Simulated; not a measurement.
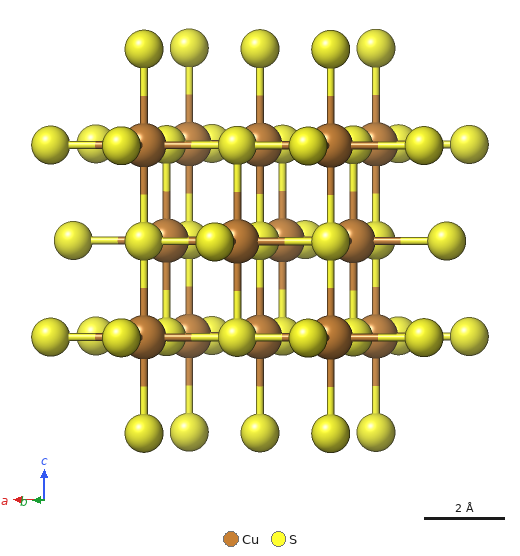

This is a crystal of CuS (set up in Fm-3m). The picture is a ball-and-stick view of the conventional cell (4 times the calculation's cell), seen from a free direction. Lengths and directions refer to the drawn axes.

The calculation used an electronic-structure code, DFT r2SCAN, scalar-relativistic, plane waves, PAW. Set-up: plane-wave cutoff 500 eV; k-point mesh 14 × 14 × 14; occupations gaussian; smearing width 0.1 eV; no spin polarisation.

The variant: All lengths are scaled by −2.0 % (volume −6.0 %), the atoms keeping their fractional coordinates. No relaxation follows.

Q: Predict the response.

A: It costs 20.8 meV per atom. Pressure: 0.0 GPa before, 8.2 GPa after. All forces vanish by symmetry. Both are metals. Some distances before and after: Cu–S 2.429 → 2.380 Å. The space group stays Fm-3m (No. 225).

The changed structure in the same view:

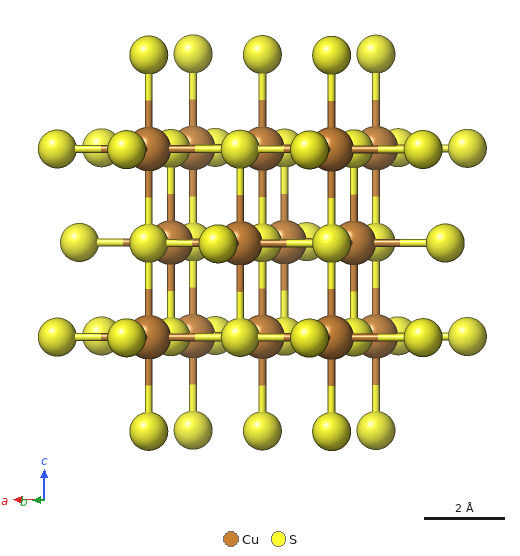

Wall time of the runs with 2 atoms in the input: r2SCAN single point, 6.5 s; r2SCAN cell relaxation, 29 s. They ran on one thread (processor not recorded). Each time covers all that its run computed. The program was a development build.
